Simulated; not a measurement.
Consider SiO2.

```
CELL_PARAMETERS angstrom
8.94408 0.00000 0.00000
0.00000 8.94408 0.00000
0.00000 0.00000 5.22354
ATOMIC_POSITIONS crystal
Si 0.32311 0.32311 0.50000
Si 0.82311 0.82311 0.00000
Si 0.82311 0.17689 0.00000
Si 0.32311 0.67689 0.50000
Si 0.17689 0.82311 0.00000
Si 0.67689 0.32311 0.50000
Si 0.17689 0.17689 0.00000
Si 0.67689 0.67689 0.50000
O 0.79145 0.00000 0.00000
O 0.29145 0.50000 0.50000
O 0.00000 0.20855 0.00000
O 0.50000 0.70855 0.50000
O 0.00000 0.79145 0.00000
O 0.50000 0.29145 0.50000
O 0.20855 0.00000 0.00000
O 0.70855 0.50000 0.50000
O 0.25000 0.25000 0.75000
O 0.75000 0.75000 0.25000
O 0.75000 0.25000 0.25000
O 0.25000 0.75000 0.75000
O 0.25000 0.75000 0.25000
O 0.75000 0.25000 0.75000
O 0.25000 0.25000 0.25000
O 0.75000 0.75000 0.75000
```

Space group I4/mmm; a cell that goes back to a database of computed crystals (as listed there, or changed since), not necessarily the ambient phase.

These are results of Kohn-Sham DFT of a periodic cell, r2SCAN, built-in PAW, not measurements.

**Predict the valence pseudo-density and electron localisation function between the atoms.**

Si–O (1.60 Å): ρ is about 1.3 e/Å³ halfway; the ELF peaks at about 0.85 between the atoms (a polar covalent bond).

**Metal or insulator at this level of theory?**

It is gapped, with a Kohn–Sham gap of 6.1 eV on the k-point mesh (the band edges may lie off the mesh, which would make the gap smaller).

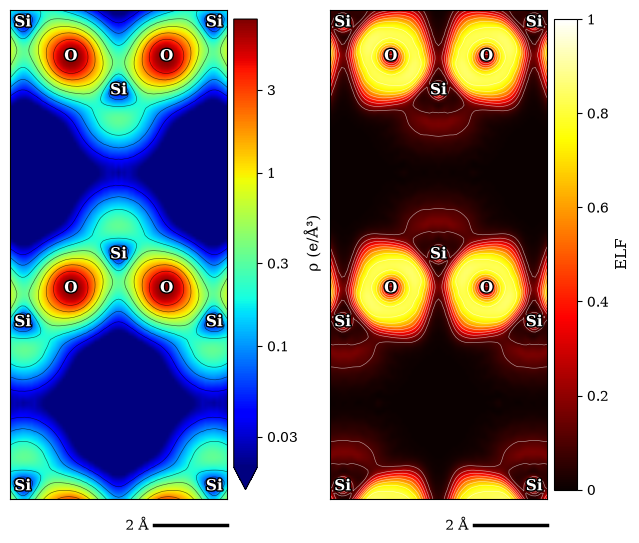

Computed valence pseudo-density and electron localisation function on the (110) plane of the conventional cell, in this order. 

Time and hardware: the r2SCAN band structure behind this (12 atoms in its input) took 34 s on 4 threads of Arm Neoverse V1, with a peak memory of 1.5 GiB. Command: `dft run input.yaml --threads 4 --pin off --max-ram 11264MiB --backend cpu --events-out ev --progress --plain --runs-dir out`. The host was shared, and the program was a development build.
